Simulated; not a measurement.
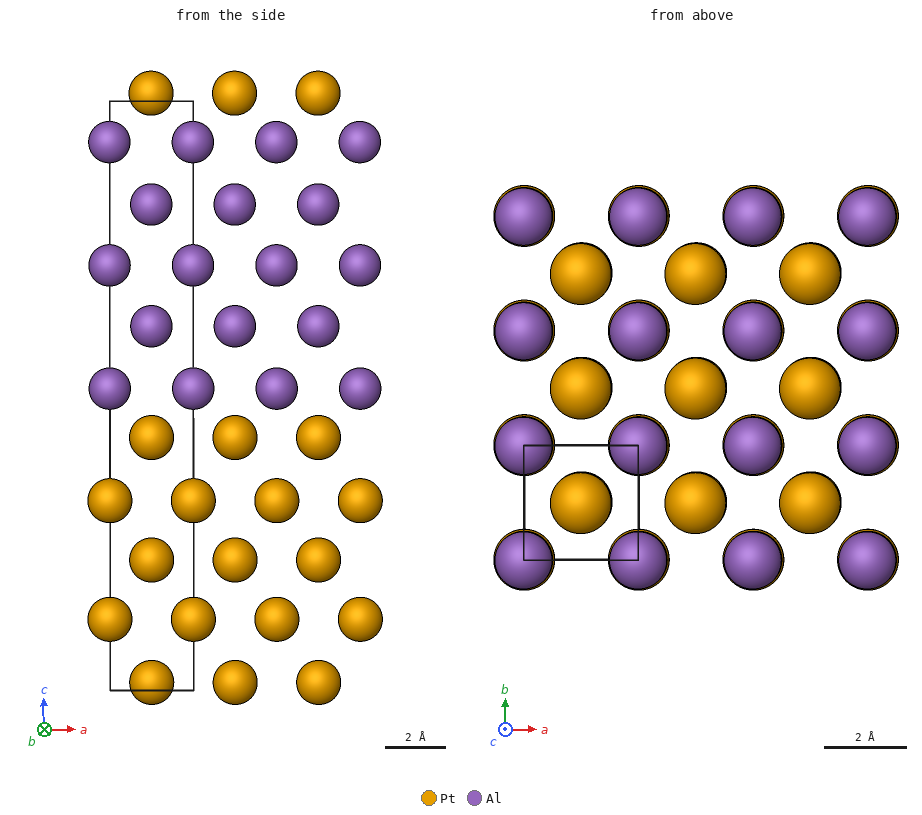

A spheres-only picture of a periodic stack of two materials, seen from the side and from above; the box is the simulation cell in a reduced setting, and 3×3 cells are drawn in the plane (a layer on the cell's face shows at both ends).

### Which crystals and which planes make up the interface?

Pt (1 0 0) (Fm-3m, 5 atoms) and Al (1 0 0) (Fm-3m, 5 atoms).

### Give the in-plane cell and the period of the stack.

The in-plane vectors are 2.81 and 2.81 Å long, those of Pt, to which Al is strained; the stack repeats after 19.8 Å.

The atoms and the stacking vector were relaxed with DFT PBE, scalar-relativistic, plane waves, PAW, the in-plane cell held. The two parents, named as they started, are listed structures, not always the stable forms, and thin layers can change their stacking on relaxation.

Cost: the PBE cell relaxation behind this (10 atoms in its input) took 4.4 min of wall time on one thread of Intel Xeon at 2.7 GHz, with a peak memory of 0.86 GiB. The host was shared with other jobs. The program was a development build.
